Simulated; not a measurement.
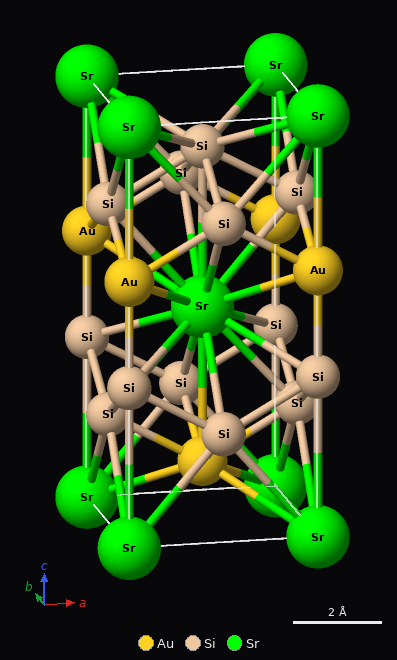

An orthographic ball-and-stick view of the structure, slightly off an axis. The conventional unit cell is drawn as a box.

SrSi$_{3}$Au, space group I4mm (No. 107), a = 4.434 Å, b = 4.434 Å, c = 10.029 Å, α = 90.00°, β = 90.00°, γ = 90.00°. Its origin is a structure listed in the Materials Project. Earlier steps of the study, as a rule a relaxation of our own, may have changed the cell and positions, so they can lie some per cent off the listed ones. It was run through an electronic-structure code as a DFT input.

This one geometry was computed with an electronic-structure code (DFT, plane waves, PAW) at four levels of theory: LDA, PBE with spin-orbit coupling, r2SCAN and PBEsol.

Question: Which level gives the highest pressure at this volume, and what does that say about its equilibrium volume?

Answer: Highest: PBE with spin-orbit coupling (-0.4 GPa), which points to the largest equilibrium volume. Lowest, with the smallest volume: LDA (-5.2 GPa). Levels within 0.5 GPa of each other can't be told apart.

Question: How does the band gap change with the level of theory?

Answer: All levels give a metal.

Question: Collect the results in a table.

Answer:
| level | cutoff (eV) | k-mesh of the run's cell | gap (eV) | pressure (GPa) |
| --- | --- | --- | --- | --- |
| LDA | 420 | 10×10×10 | metal | -5.2 |
| PBE with spin-orbit coupling | 420 | 10×10×10 | metal | -0.4 |
| r2SCAN | 500 | 10×10×10 | metal | -1.5 |
| PBEsol | 420 | 10×10×10 | metal | -3.2 |

Gaps are taken on the k-mesh or band path of each run.

Wall time of the runs with 5 atoms in the input: LDA single point, 7.3 s; PBEsol single point, 7.4 s; r2SCAN single point, 16 s; PBE single point with spin-orbit coupling, 52 s. They ran on 4 threads of Arm Neoverse V2. Launch command: `dft run input.yaml --threads 4 --pin off --max-ram 7168MiB --backend cpu --events-out ev --progress --plain --runs-dir out`. The times give a sense of scale, and aren't a controlled comparison. The hosts were shared, and the program was a development build.
